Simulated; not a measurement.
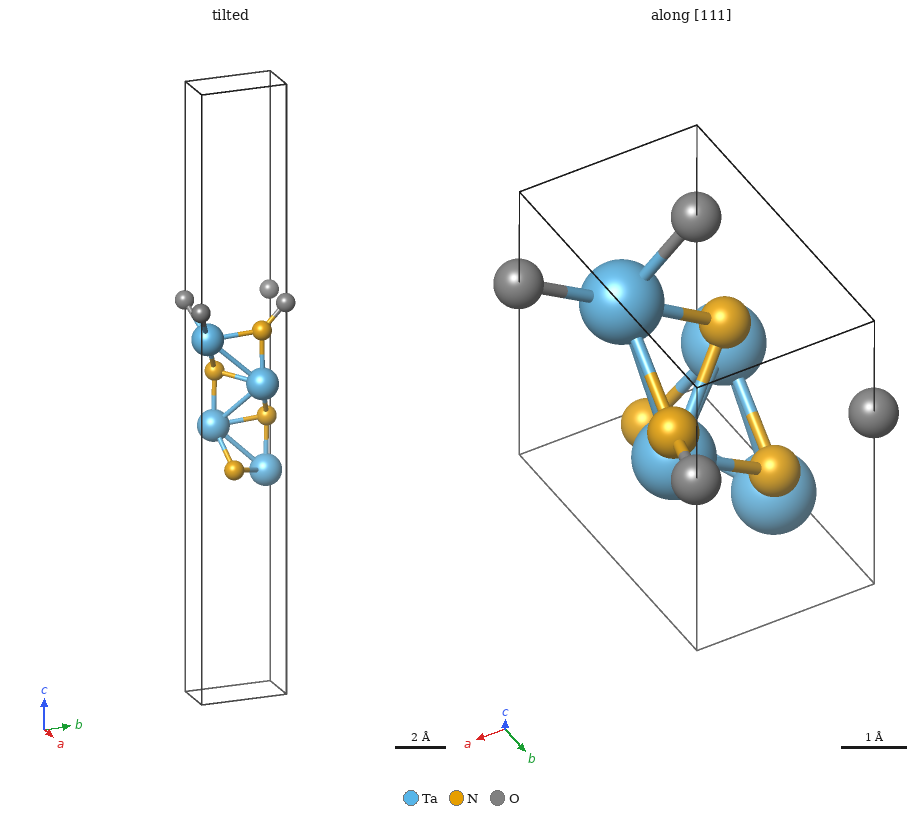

Shown here is a ball-and-stick view of the crystal, taken slightly off an axis and along [111]. Atoms at the boundary of the simulation cell (the box) are drawn once for each face, edge or corner they touch.

Its composition is Ta₄N₄O. There are 9 atoms in the cell: 4 Ta, 4 N, 1 O. Each O has two Ta and one N in a trigonal pyramidal arrangement (about 2.1 Å to Ta, 1.5 Å to N). Neighbours within bonding distance: Ta 9 to 14 (mean 12.2) and N 5 to 6 (mean 5.5). The contacts within bonding distance build Ta4N4O layers parallel to (001).

Provenance: a structure based on an entry of the Crystallography Open Database, from which, or from its relaxed cell, a slab was cut and an adsorbate added. The atoms were relaxed in a fixed cell with DFT r2SCAN, scalar-relativistic, plane waves, PAW, but for four held in place.

Some atoms or directions were held in place while the rest relaxed, and force components of up to 0.7 eV/Å remain.

Run time: the r2SCAN relaxation behind this (9 atoms in its input) took 11 min of wall time on 2 threads of Intel Xeon Platinum 8375C (Ice Lake), with a peak memory of 1.5 GiB. The host was shared with other jobs. The program was a development build.
